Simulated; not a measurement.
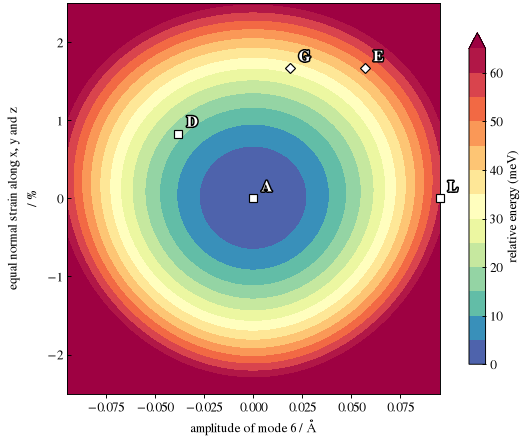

AlNi (Pm-3m, No. 221; 2 atoms in the cell). The energy is mapped over a normal mode and a strain (zone-centre modes of the 2-atom cell of this scan) (x, y and z along the cube axes). The first coordinate is: amplitude of mode 6 (302 cm⁻¹), largest displacement in the unstrained cell; the second: equal normal strain along x, y and z. Nothing is relaxed (the pattern is fixed in fractional coordinates). Grid: 11 × 7 points; 42 points were computed and 35 follow by symmetry. Points are written as (first, second). Energies: meV per cell, counted from the lowest grid point. The runs have no spin polarisation; a magnetic state may lie lower. Level of theory: DFT PBEsol, scalar-relativistic, plane waves, PAW. Settings: cutoff 520 eV, k-mesh 16×16×16, gaussian smearing 0.15 eV, no spin polarisation.

The picture shows filled contours, one colour for all values above the top of the scale, lettered points. Between grid points the surface is interpolated.

Question: What kind of point is each of A, D, E, G: minimum, saddle, maximum or slope?

Answer: A: minimum; D: on a slope; E: on a slope; G: on a slope. (In these two coordinates alone; a stationary point may lie a little off the grid point.)

Question: Rank the lettered points by energy, lowest first.

Answer: A (0 meV), D (16 meV), G (32 meV), E (48 meV), L (60 meV).

PAW datasets: the set soft_1.

Time and hardware: the run behind this (2 atoms in its input) took 11 min of wall time on 2 threads of Arm Neoverse N1. Launch command: `dft run input.yaml --threads 2 --pin off --max-ram 4096MiB --backend cpu --events-out ev --progress --plain --runs-dir out`. The host was shared with other jobs. The program was a development build.
